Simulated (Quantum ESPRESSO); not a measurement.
# Energy of AgO along an even scaling of the cell

System: AgO (F-43m, 2 atoms in the cell).
Method: Kohn-Sham DFT of a periodic cell, PBE, SSSP 1.3 efficiency PBE, no spin polarisation (Quantum ESPRESSO 7.5).

The 7 runs differ only in the geometry, by an even scaling of the cell at fixed fractional positions. The structure derives from an entry of the Crystallography Open Database.

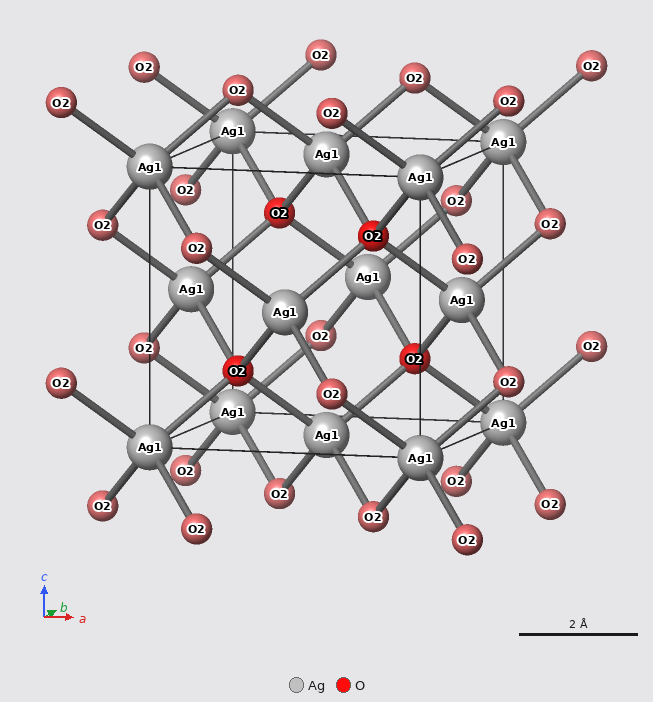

Figure 1. The structure of run 4 (ball-and-stick view of the cell 4 times as large as that of the calculation, set on its symmetry axes, seen slightly off an axis; neighbours outside the cell are drawn fainter; atoms are numbered from 1 in the order of the input).

### Input of run 4
```
&CONTROL
  calculation = 'scf'
  prefix = 'pwscf'
  outdir = './tmp'
  pseudo_dir = './pseudo'
  tprnfor = .true.
  tstress = .true.
  disk_io = 'nowf'
/
&SYSTEM
  ibrav = 0
  nat = 2
  ntyp = 2
  ecutwfc = 60
  ecutrho = 440
  nbnd = 19
  occupations = 'smearing'
  smearing = 'fd'
  degauss = 0.00367493
/
&ELECTRONS
  conv_thr = 4d-10
  electron_maxstep = 120
  mixing_beta = 0.5
/
ATOMIC_SPECIES
Ag   107.8682 Ag_ONCV_PBE-1.0.oncvpsp.upf
O     15.9990 O.pbe-n-kjpaw_psl.0.1.UPF
CELL_PARAMETERS angstrom
   0.0000000000    2.4080000000    2.4080000000
   2.4080000000    0.0000000000    2.4080000000
   2.4080000000    2.4080000000    0.0000000000
ATOMIC_POSITIONS crystal
Ag     0.0000000000    0.0000000000    0.0000000000
O      0.7500000000    0.7500000000    0.7500000000
K_POINTS automatic
10 10 10 0 0 0
```

Command:
```bash
OMP_NUM_THREADS=1 pw.x -in pw.in > pw.out
```

Run 6 differs from it as follows:
```diff
-   0.0000000000    2.4080000000    2.4080000000
-   2.4080000000    0.0000000000    2.4080000000
-   2.4080000000    2.4080000000    0.0000000000
+   0.0000000000    2.4396878444    2.4396878444
+   2.4396878444    0.0000000000    2.4396878444
+   2.4396878444    2.4396878444    0.0000000000
```

### Results, with one run withheld

| run | volume per atom (Å³) | free energy per atom, from the lowest run given (meV) | pressure (GPa) |
| --- | --- | --- | --- |
| 1 | 13.125 | 196.27 | 30.30 |
| 2 | 13.404 | 147.13 | 25.75 |
| 3 | 13.683 | 105.48 | 21.67 |
| 4 | 13.963 | 70.60 | 18.01 |
| 5 | 14.242 | 41.79 | 14.71 |
| 6 | 14.521 | ? | ? |
| 7 | 14.800 | 0.00 | 9.08 |

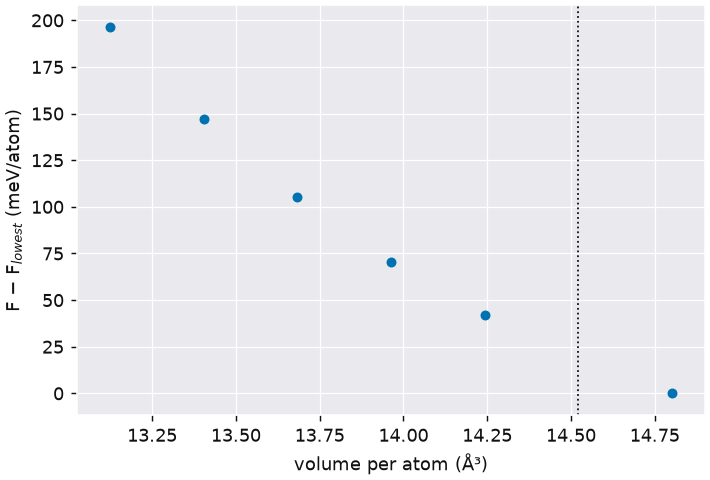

Figure 2. Free energy per atom of the runs given; the dotted line marks run 6.

Estimate the energy of run 6 from the others.

A cubic polynomial in V^(−2/3) (the Birch–Murnaghan form), fitted to the 6 runs given, misses them by at most 0.03 meV per atom. With x = V^(−2/3) − 0.17338 Å⁻², it reads F = 83.696 + 14665 x + 4.7713e+05 x² + 1.5162e+06 x³ (meV per atom). At run 6 it gives 18.47 meV per atom, and the run itself gives 18.44. The slope of the fit gives a pressure −dF/dV of 11.95 GPa there, and the run prints 11.75 GPa. The two needn't agree exactly: the fit is approximate, and the printed stress carries an error of its own. The fit has no minimum inside this range.

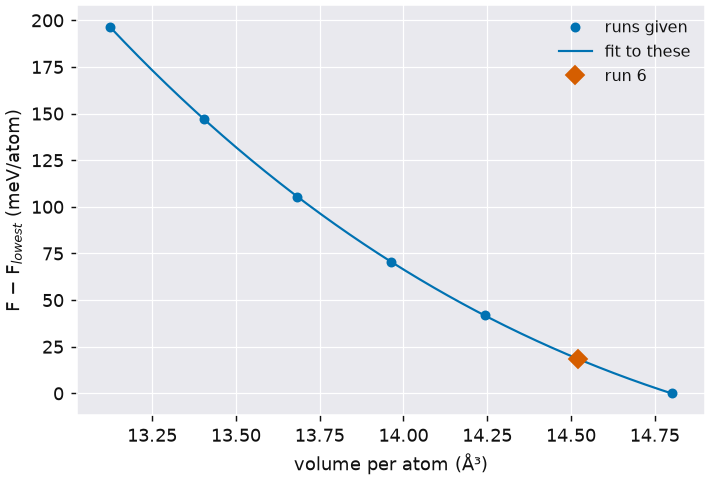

Figure 3. The fit and the withheld run.

### Some lines of the output (run 6)
```
[...]
     total energy              =    -328.73439476 Ry
     total energy              =    -328.77700338 Ry
     total energy              =    -328.81182084 Ry
     total energy              =    -328.81279285 Ry
     total energy              =    -328.81284306 Ry
     total energy              =    -328.81284481 Ry
     total energy              =    -328.81284537 Ry
     total energy              =    -328.81284526 Ry
     total energy              =    -328.81284531 Ry
     the Fermi energy is    10.8717 ev
!    total energy              =    -328.81284531 Ry
     The total energy is F=E-TS. E is the sum of the following terms:
     Computing stress (Cartesian axis) and pressure
          total   stress  (Ry/bohr**3)                   (kbar)     P=      117.48
```

Notes: The cell holds an odd number of electrons but the run has no spin polarisation.

Timing: 7 timed runs behind this (PBE single point; inputs of 2 atoms) took 11 to 15 s of wall time each (median 11 s), on one thread of Intel Xeon 6975P-C (Granite Rapids). The hosts were shared with other jobs, which can slow a run.
